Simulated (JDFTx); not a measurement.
**A series of single points on ZrRu**

System: ZrRu (Pm-3m, 2 atoms in the cell).
Method: Kohn-Sham DFT of a periodic cell, PBE, PseudoDojo-SR-PBE-0.5-standard, no spin polarisation (JDFTx 1.7.0 (patched build)).

The 7 runs differ only in the geometry, by an even scaling of the cell at fixed fractional positions. The structure derives from an entry of the Crystallography Open Database.

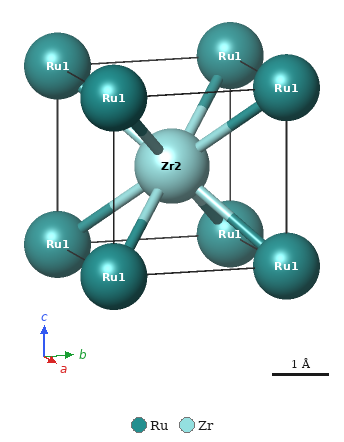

Figure 1. The structure of run 4 (ball-and-stick view of the cell of the calculation, seen slightly off an axis; atoms are numbered from 1 in the order of the input).

## Input of run 4
```
lattice \
    6.1472790834     0.0000000000     0.0000000000 \
    0.0000000000     6.1472790834     0.0000000000 \
    0.0000000000     0.0000000000     6.1472790834
coords-type Lattice
ion Ru     0.0000000000     0.0000000000     0.0000000000 1
ion Zr     0.5000000000     0.5000000000     0.5000000000 1

ion-species pseudo/Ru.upf
ion-species pseudo/Zr.upf
elec-cutoff 42 336
elec-ex-corr gga-PBE
kpoint-folding 8 8 8
elec-smearing Fermi 0.0018374661
elec-n-bands 21
electronic-SCF nIterations 100 energyDiffThreshold 1e-09
electronic-minimize nIterations 30 energyDiffThreshold 1e-7
forces-output-coords Cartesian

dump-name run.$VAR
dump End Ecomponents EigStats BandEigs Kpoints Forces Stress
```

Command:
```bash
jdftx -c 1 -i ZrRu.in -o ZrRu.out
```

Run 3 differs from it as follows:
```diff
-    6.1472790834     0.0000000000     0.0000000000 \
-    0.0000000000     6.1472790834     0.0000000000 \
-    0.0000000000     0.0000000000     6.1472790834
+    6.1060209337     0.0000000000     0.0000000000 \
+    0.0000000000     6.1060209337     0.0000000000 \
+    0.0000000000     0.0000000000     6.1060209337
```

## Results, with one run withheld

| run | volume per atom (Å³) | free energy per atom, from the lowest run given (meV) | pressure (GPa) |
| --- | --- | --- | --- |
| 1 | 16.179 | 61.91 | 16.44 |
| 2 | 16.523 | 32.02 | 11.40 |
| 3 | 16.867 | ? | ? |
| 4 | 17.212 | 2.04 | 2.79 |
| 5 | 17.556 | 0.00 | −0.89 |
| 6 | 17.900 | 5.44 | −4.18 |
| 7 | 18.244 | 17.60 | −7.15 |

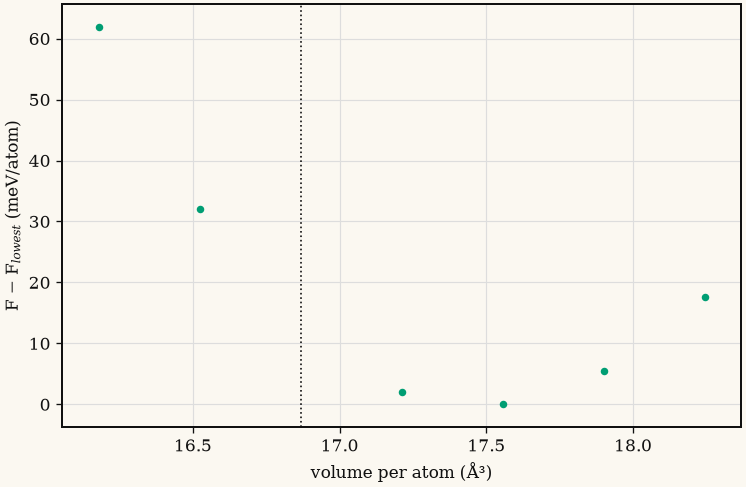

Figure 2. Free energy per atom of the runs given; the dotted line marks run 3.

Fit the runs given and predict run 3.

A cubic polynomial in V^(−2/3) (the Birch–Murnaghan form), fitted to the 6 runs given, misses them by under 0.01 meV per atom. With x = V^(−2/3) − 0.14983 Å⁻², it reads F = 1.5324 + 2662.3 x + 1.0126e+06 x² + 1.2619e+06 x³ (meV per atom). At run 3 it gives 12.42 meV per atom, and the run itself gives 12.41. The slope of the fit gives a pressure −dF/dV of 6.90 GPa there, and the run prints 6.86 GPa. The fit has its minimum at 17.473 Å³ per atom, where V d²F/dV² gives 181 GPa: the bulk modulus at this level, since symmetry fixes the shape and the positions.

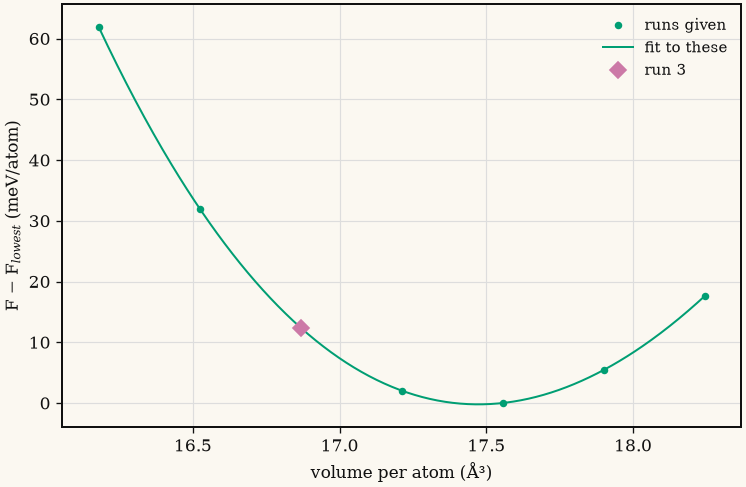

Figure 3. The fit and the withheld run.

## Some lines of the output (run 3)
```
[...]
unit cell volume = 227.654
     Etot =     -142.6754694039381377
        F =     -142.6757361973876925
	HOMO-LUMO gap: +0.000959
	Optical gap  : +0.021035 at state 30 ( [ +0.250000 +0.500000 +0.500000 ] spin 0 )
```

Cost: 7 timed runs behind this (PBE equation of state; inputs of 2 atoms) took 89 s to 2.1 min of wall time each (median 92 s), on one thread of Arm Neoverse V1. The hosts were shared with other jobs.
